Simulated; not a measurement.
## Band-structure calculation of CuBiSeO (part 2 of 2)

The same run, continued: CuBiSeO (P4/nmm, 8 atoms in the cell); DFT, PBE0, plane waves, PAW, no spin polarisation; cutoff 420 eV, 4×4×2 k-mesh, fixed occupations. The structure derives from a Materials Project entry. The geometry comes from this level: r2scan-rvv10.

Geometry of the input (Å; fractional positions):
```
3.9032  0.0000  0.0000
0.0000  3.9032  0.0000
0.0000  0.0000  8.9464
Cu 0.0000  0.0000  0.5000
Cu 0.5000  0.5000  0.5000
Bi 0.0000  0.5000  0.8598
Bi 0.5000  0.0000  0.1402
Se 0.5000  0.0000  0.6736
Se 0.0000  0.5000  0.3264
O  0.5000  0.5000  0.0000
O  0.0000  0.0000  0.0000
```

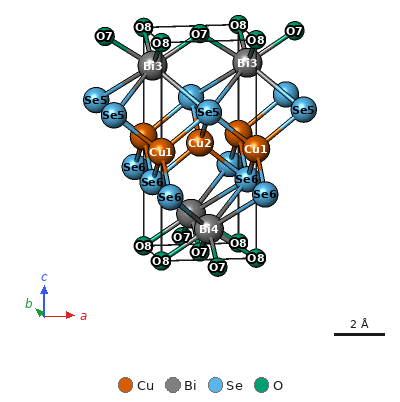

**Figure 1.** The structure (ball-and-stick view of the cell of the calculation, seen slightly off an axis; bonded neighbours outside the cell are drawn too; atoms are numbered from 1 in the order of the input).

## Log, continued
```
SCF iter   1: F=—  HF=-50118.943070 eV  |F-HF|=—  |Δ(HF+E_count)|=         —  Δρ=3.09e-2  dr2=1.08e0  ethr=5.48e-8  ⟨swp⟩=8.3  Hψ=4765  notcnv=0
preconditioner: auto → none  [insulator: Δε(μ)=2.223 eV  Ē_g=15.922 eV  n_scr=38 (ndim 8)  ℏωp=27.7 eV  f_vac=0.004]
SCF iter   2: F=—  HF=-50119.073215 eV  |F-HF|=—  |Δ(HF+E_count)|=   1.30e-1  Δρ=3.28e-2  dr2=1.73e0  ethr=5.48e-8  ⟨swp⟩=7.7  Hψ=4509  notcnv=0
SCF iter   3: F=—  HF=-50118.723621 eV  |F-HF|=—  |Δ(HF+E_count)|=   3.50e-1  Δρ=4.09e-3  dr2=2.77e-2  ethr=5.48e-8  ⟨swp⟩=7.2  Hψ=4120  notcnv=0
SCF iter   4: F=—  HF=-50118.798504 eV  |F-HF|=—  |Δ(HF+E_count)|=   7.49e-2  Δρ=6.23e-3  dr2=3.85e-2  ethr=5.48e-8  ⟨swp⟩=6.0  Hψ=3508  notcnv=0
SCF iter   5: F=—  HF=-50118.791533 eV  |F-HF|=—  |Δ(HF+E_count)|=   6.97e-3  Δρ=1.17e-3  dr2=7.10e-3  ethr=5.48e-8  ⟨swp⟩=5.3  Hψ=3372  notcnv=0
SCF iter   6: F=—  HF=-50118.790643 eV  |F-HF|=—  |Δ(HF+E_count)|=   8.90e-4  Δρ=4.20e-4  dr2=1.00e-3  ethr=5.48e-8  ⟨swp⟩=4.8  Hψ=2772  notcnv=0
SCF iter   7: F=—  HF=-50118.794584 eV  |F-HF|=—  |Δ(HF+E_count)|=   3.94e-3  Δρ=1.18e-3  dr2=1.43e-3  ethr=5.48e-8  ⟨swp⟩=5.0  Hψ=2766  notcnv=0
SCF iter   8: F=—  HF=-50118.794231 eV  |F-HF|=—  |Δ(HF+E_count)|=   3.54e-4  Δρ=8.72e-5  dr2=4.77e-5  ethr=5.48e-8  ⟨swp⟩=4.0  Hψ=2491  notcnv=0
SCF iter   9: F=—  HF=-50118.794445 eV  |F-HF|=—  |Δ(HF+E_count)|=   2.15e-4  Δρ=2.93e-4  dr2=7.98e-5  ethr=7.16e-9  ⟨swp⟩=4.4  Hψ=2516  notcnv=0
SCF iter  10: F=-50118.794425 eV  HF=-50118.794426 eV  |F-HF|=3.76e-7  |Δ(HF+E_count)|=   1.95e-5  Δρ=2.12e-5  dr2=3.60e-6  ethr=7.16e-9  ⟨swp⟩=4.0  Hψ=2349  notcnv=0
SCF 2 stopped early in 10 iterations: F = -50118.794425 eV  dr2 = 3.60e-6
  Residual-converged pass: ⟨swp⟩=3.4  Hψ=2218  notcnv=0  max |occ|·‖R‖ = 6.7e-6 eV (tolerance 6.7e-6 eV)  dr2=3.60e-6  dr2_onsite=1.22e-7  max |Δocc| = 0.0e0
  greatest PAW one-centre occupation: 1.000 electrons in one spin orbital (limit 2), on the Cu atom at site 1 (counted from 0), in its partial waves of l = 1
hybrid outer 1: dexx = +9.486e-2 eV, tail = 5.51e-4 eV
Frozen-core exchange: fock
SCF iter   1: F=—  HF=-50118.794038 eV  |F-HF|=—  |Δ(HF+E_count)|=         —  Δρ=7.18e-5  dr2=4.26e-6  ethr=2.46e-6  ⟨swp⟩=3.0  Hψ=1682  notcnv=0
preconditioner: auto → none  [insulator: Δε(μ)=1.938 eV  Ē_g=15.748 eV  n_scr=38 (ndim 8)  ℏωp=27.7 eV  f_vac=0.005]
SCF iter   2: F=—  HF=-50118.794050 eV  |F-HF|=—  |Δ(HF+E_count)|=   1.19e-5  Δρ=3.74e-5  dr2=2.28e-6  ethr=2.93e-9  ⟨swp⟩=4.4  Hψ=3014  notcnv=0
SCF iter   3: F=—  HF=-50118.794050 eV  |F-HF|=—  |Δ(HF+E_count)|=   1.38e-7  Δρ=9.36e-6  dr2=1.09e-6  ethr=1.17e-9  ⟨swp⟩=3.0  Hψ=1734  notcnv=0
SCF iter   4: F=—  HF=-50118.794054 eV  |F-HF|=—  |Δ(HF+E_count)|=   4.26e-6  Δρ=1.09e-5  dr2=1.55e-7  ethr=1.66e-10  ⟨swp⟩=4.7  Hψ=2928  notcnv=0
SCF iter   5: F=—  HF=-50118.794054 eV  |F-HF|=—  |Δ(HF+E_count)|=   7.38e-8  Δρ=4.69e-6  dr2=3.65e-8  ethr=1.16e-10  ⟨swp⟩=3.8  Hψ=1788  notcnv=0  defer=3
SCF iter   6: F=—  HF=-50118.794054 eV  |F-HF|=—  |Δ(HF+E_count)|=   1.02e-8  Δρ=1.22e-6  dr2=2.52e-9  ethr=2.56e-11  ⟨swp⟩=3.2  Hψ=1919  notcnv=0
SCF iter   7: F=-50118.794054 eV  HF=-50118.794054 eV  |F-HF|=7.20e-10  |Δ(HF+E_count)|=   6.00e-9  Δρ=8.95e-7  dr2=9.73e-10  ethr=4.15e-12 (applied; sched 1.32e-12)  ⟨swp⟩=4.3  Hψ=2064  notcnv=0  defer=3
SCF 3 converged in 7 iterations: F = -50118.794054 eV  dr2 = 9.73e-10
  Residual-converged pass: ⟨swp⟩=3.9  Hψ=2208  notcnv=0  max |occ|·‖R‖ = 5.0e-7 eV (tolerance 5.1e-7 eV)  dr2=9.96e-10  dr2_onsite=2.83e-10  max |Δocc| = 0.0e0
hybrid outer 2: dexx = +5.282e-6 eV, tail = 2.75e-7 eV, Δε = 7.61e-3 eV (about 2.78e-4 eV left of the loop's levels), ΔF = 1.86e-2 eV/Å (tail 3.23e-3)
Frozen-core exchange: fock
SCF iter   1: F=—  HF=-50118.794054 eV  |F-HF|=—  |Δ(HF+E_count)|=         —  Δρ=5.65e-6  dr2=3.28e-8  ethr=1.23e-9  ⟨swp⟩=3.2  Hψ=1692  notcnv=0
SCF iter   2: F=—  HF=-50118.794054 eV  |F-HF|=—  |Δ(HF+E_count)|=   5.43e-9  Δρ=7.63e-7  dr2=2.42e-9  ethr=2.49e-11  ⟨swp⟩=4.0  Hψ=2090  notcnv=0
SCF iter   3: F=-50118.794054 eV  HF=-50118.794054 eV  |F-HF|=1.61e-9  |Δ(HF+E_count)|=   1.05e-8  Δρ=1.51e-6  dr2=2.00e-9  ethr=4.47e-12 (applied; sched 1.00e-12)  ⟨swp⟩=4.2  Hψ=2174  notcnv=0
SCF 4 converged in 3 iterations: F = -50118.794054 eV  dr2 = 2.00e-9
  Residual-converged pass: ⟨swp⟩=3.4  Hψ=2109  notcnv=0  max |occ|·‖R‖ = 4.9e-7 eV (tolerance 5.1e-7 eV)  dr2=1.97e-9  dr2_onsite=4.91e-10  max |Δocc| = 0.0e0
hybrid outer 3: dexx = +1.347e-8 eV, tail = 5.26e-9 eV, Δε = 2.79e-4 eV (about 5.85e-5 eV left of the loop's levels), ΔF = 2.88e-4 eV/Å (tail 2.71e-4)
NSCF: frozen V_eff on 7 k-points
hybrid SCF converged: 3 outer / 20 inner (+6 warm-up), last move |dexx| = 1.35e-8 eV, tail = 5.26e-9 eV
Stability not checked: this state was not tested for a lower state beside it, because the functional holds exact exchange (a hybrid, or Hartree-Fock), whose exchange loop this test does not read (fock_operator; see scf.lower_state_search)
Free energy (F): -50118.794054 eV
Frozen-core exchange: fock
Harris-Foulkes:  -50118.794054 eV  (|F-HF|=1.61e-9)
Internal energy: -50118.794054 eV  (E = F + TS)
E sigma→0 (E₀):  -50118.794054 eV
Fermi energy:    11.583464 eV
--- Per-component energies (eV) ---
  E_band       = -1927.003803
  E_kinetic    = 1793.181111
  E_local      = -19761.376840  (includes V_loc(G=0)·N_el)
  E_nonlocal   = 856.458831
  E_hartree    = 8816.550591
  E_xc         = -645.880526
  E_vxc        = -697.584475  (∫ρ·V_xc dr)
  E_exx        = -510.682916  (= α·E_x^exact, valence–valence)
  E_paw        = -28509.123385  (= ΣΔE_a)
  E_vpaw       = -729.415850  (= ΣTr[D̂ρ^β])
  E_aug_tail   = 0.003430  (compensation charges beyond the density's cutoff)
  E_ewald      = -12155.590751
  E_core_change = -2.333597  (= ΣΔE_core)
  E_smearing   = -0.000000  (= −TS)
  E_closure    = -0.000002  (closes the sum)
  Σ components = -50118.794054   (vs F -50118.794054, Δ=0.00e0)
--- Forces (eV/Å), atoms counted from 1 ---
  atom   1  Cu     0.00000000     0.00000000    -0.00000000
  atom   2  Cu     0.00000000     0.00000000     0.00000000
  atom   3  Bi     0.00000000     0.00000000     0.08877777
  atom   4  Bi     0.00000000     0.00000000    -0.08877777
  atom   5  Se     0.00000000     0.00000000     0.27657214
  atom   6  Se     0.00000000     0.00000000    -0.27657214
  atom   7  O      0.00000000     0.00000000    -0.00000000
  atom   8  O      0.00000000     0.00000000     0.00000000
  max |Σ_I F_I| component: 1.39e-16 eV/Å
--- Stress (GPa, compression-positive) ---
        1.184351       0.000000       0.000000
        0.000000       1.184351       0.000000
        0.000000       0.000000       0.886223
  P = ⅓ Tr σ = 1.0850 GPa (10.850 kbar)
--- Band table (eV; the first three rows and the last of 12) ---
  k-point 0: bands = ["-105.5102", "-105.5065", "-61.3556", "-61.3556", "-61.3296", "-61.3296", "-61.3152", "-61.3120", "-39.5232", "-39.5232", "-39.5231", "-39.5231", "-39.5231", "-39.5230", "-39.5087", "-39.5086", "-39.5068", "-39.5067", "-14.2925", "-14.0453", "-14.0453", "-14.0401", "-14.0144", "-13.9799", "-13.9690", "-13.9690", "-13.9624", "-13.9353", "-10.9923", "-8.3732", "-3.5044", "-3.3035", "-0.1572", "2.0072", "4.3621", "4.3621", "6.4149", "6.7827", "7.0716", "7.0716", "7.2807", "7.6165", "7.6165", "7.7969", "8.2092", "8.2092", "8.5694", "8.8603", "8.9908", "9.2454", "9.7182", "9.7574", "9.7574", "10.7381", "11.1736", "11.1736", "13.5213", "14.1935", "16.5920", "16.5920", "17.0690", "17.5271"]
  k-point 1: bands = ["-105.5102", "-105.5065", "-61.3556", "-61.3556", "-61.3296", "-61.3296", "-61.3152", "-61.3120", "-39.5231", "-39.5231", "-39.5231", "-39.5231", "-39.5231", "-39.5230", "-39.5087", "-39.5086", "-39.5068", "-39.5067", "-14.2925", "-14.0453", "-14.0453", "-14.0401", "-14.0143", "-13.9799", "-13.9690", "-13.9690", "-13.9623", "-13.9353", "-10.9920", "-8.3731", "-3.7672", "-2.9272", "-0.4014", "2.1695", "4.3577", "4.3577", "6.1376", "7.1523", "7.2005", "7.2005", "7.2761", "7.5169", "7.5169", "7.7968", "8.1495", "8.1495", "8.3994", "8.8674", "9.0604", "9.2454", "9.6252", "9.6252", "9.7184", "10.9062", "11.5313", "11.5313", "13.5267", "13.5532", "15.7486", "15.7486", "17.2276", "17.5995"]
  k-point 2: bands = ["-105.5096", "-105.5070", "-61.3518", "-61.3515", "-61.3334", "-61.3332", "-61.3147", "-61.3125", "-39.5232", "-39.5232", "-39.5232", "-39.5232", "-39.5231", "-39.5230", "-39.5086", "-39.5085", "-39.5067", "-39.5067", "-14.2727", "-14.0760", "-14.0389", "-14.0379", "-14.0132", "-13.9962", "-13.9931", "-13.9703", "-13.9492", "-13.9414", "-10.5501", "-8.6668", "-3.1562", "-2.9458", "-0.4803", "1.2357", "4.4374", "4.7820", "5.6377", "6.5767", "6.5975", "6.9889", "6.9909", "7.3026", "7.3812", "7.9865", "8.0178", "8.0186", "8.6430", "8.7948", "8.8281", "9.0580", "9.1535", "9.4087", "10.4740", "10.8357", "11.1942", "11.3779", "14.7673", "15.3261", "15.4553", "16.0471", "16.2597", "17.5704"]
  k-point 11: bands = ["-105.5082", "-105.5082", "-61.3568", "-61.3568", "-61.3278", "-61.3278", "-61.3136", "-61.3136", "-39.5233", "-39.5233", "-39.5232", "-39.5232", "-39.5229", "-39.5229", "-39.5082", "-39.5082", "-39.5067", "-39.5067", "-14.2765", "-14.2765", "-13.9993", "-13.9993", "-13.9666", "-13.9666", "-13.9598", "-13.9598", "-13.9534", "-13.9534", "-9.2090", "-9.2090", "-2.1609", "-2.1609", "-1.0518", "-1.0518", "4.4366", "4.4366", "6.0310", "6.0310", "6.3390", "6.3390", "6.9544", "6.9544", "7.8984", "7.8984", "8.2215", "8.2215", "8.3566", "8.3566", "8.8708", "8.8708", "8.9469", "8.9469", "9.0348", "9.0348", "10.0334", "10.0334", "14.9092", "14.9092", "15.9291", "15.9291", "16.3362", "16.3362"]
```

## Summary

- outcome: converged
- space group (tolerance 0.01 Å): P4/nmm (129)
- electrons treated: 112
- free energy: −50118.7941 eV
- Fermi energy: 11.583 eV
- gap on the k-point mesh: 1.94 eV
- pressure: 1.08 GPa
- largest force (length of the vector): 0.277 eV/Å
- hardware: 4 threads of Arm Neoverse V1, 24 GiB of memory available, shared host
- wall time: 1.8 min (CPU time 6.5 min)
- peak memory: 2.4 GiB

## Notes

The program warns: the exchange loop's threshold is looser than advised for the stress; the SCF threshold is looser than advised for the printed stress. Spin–orbit coupling is left out, which matters for Bi.
